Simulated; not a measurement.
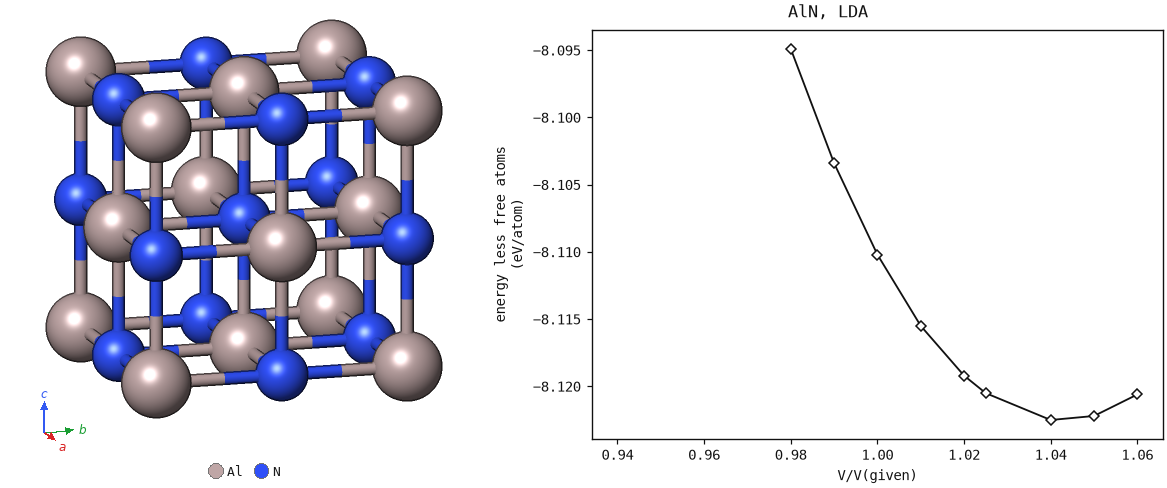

The picture above shows the energy less free atoms against V/V(given) for AlN, space group Fm-3m (No. 225). The conventional cell is drawn beside the plot.

Cell as given: a = 2.797 Å, b = 2.797 Å, c = 2.797 Å, α = 60.00°, β = 60.00°, γ = 60.00°; 2 atoms.

How it was computed, with an electronic-structure code: periodic Kohn-Sham DFT of a crystal at fixed atoms, scaled to the stated factor times the given cell, energy less spherical unpolarised free atoms. Level: LDA.

method all-electron LAPW; relativity scalar; k mesh 10×10×10; occupations Fermi–Dirac; smearing width 0.02 eV; basis error target 1 (meV/atom); nucleus Gaussian.

V(given) is 7.74 Å³/atom.

The points at V/V(given) 0.940, 0.950, 0.960 and 0.975 are left out of the plot. What values does the calculation give there?

```
V/V(given)  energy less free atoms (eV/atom)
     0.940                           -8.0430
     0.950                           -8.0589
     0.960                           -8.0728
     0.975                           -8.0901
```

Timing: 13 timed runs behind this (inputs of 2 atoms) needed 4.6 to 8.2 s of wall time each (median 5.7 s), on one thread of Arm Neoverse V1. Launch command: `dft run input.yaml --threads 1 --pin off --max-ram 3072MiB --backend cpu --events-out ev --progress --plain --runs-dir out`. The hosts were shared with other jobs. The program was a development build.
